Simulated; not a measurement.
Consider SnO2.

Input

```
crystal:
  lattice:
    - [1.617093, 0.933629, 4.800593]
    - [-1.617093, 0.933629, 4.800593]
    - [0.0, -1.867258, 4.800593]
  atoms:
    - { symbol: Sn, position: [0.4941019407038869, 0.4944830389556171, 0.5084196487617374] }
    - { symbol: O, position: [0.24494705594183655, 0.21021187428560742, 0.2656626859411516] }
    - { symbol: O, position: [0.7391425436461512, 0.7863506732247246, 0.7563091422700178] }
basis:
  ecutwfc: 470.0
kpoints:
  mp_grid:
    grid: [5, 5, 5]
hamiltonian:
  xc: lda
scf:
  max_iter: 75
  occupations:
    method: fixed
relax:
  f_tol: 0.005
  max_steps: 30
output:
  write_density: true
  write_potential: true
  volumetric_format: npy
  elf: true
```

Run with:

```sh
python
```

Below, planes, directions and counts refer to the conventional cell (a = 3.23 Å, b = 3.23 Å, c = 14.40 Å, α = 90.00°, β = 90.00°, γ = 120.00°).

The fields are those of the relaxed geometry.

Space group R-3m (the symbol depends on the tolerance); a cell that goes back to a database of computed crystals (as listed there, or changed since), not necessarily the ambient phase.

Theory: DFT LDA, plane waves, PAW.

What will maps of the valence pseudo-density and electron localisation function show?

Sn–O (2.10 Å): ρ at the midpoint is about 0.63 e/Å³; the ELF peaks at about 0.80 in the valence shell of O, 0.6 Å from its nucleus, and is about 0.25 at the midpoint (no shared electron pair shows on this line).

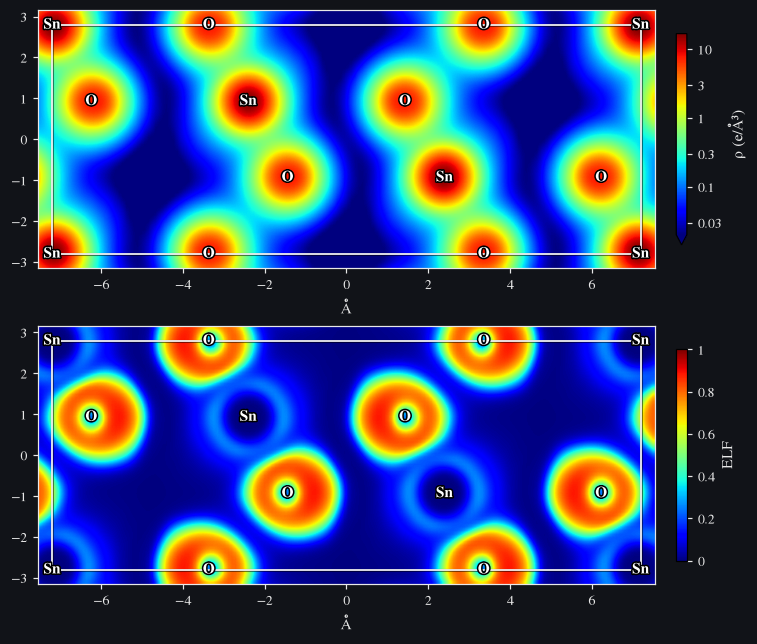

Computed valence pseudo-density and electron localisation function on the (110) plane of the conventional cell, in this order. 

The density is the valence pseudo-density of a PAW calculation; it isn't the true density close to the nuclei.

The run behind this (3 atoms in its input) took 30 s of wall time on one thread of Arm Neoverse V1. The host was shared, so the time is rough. The program was a development build.
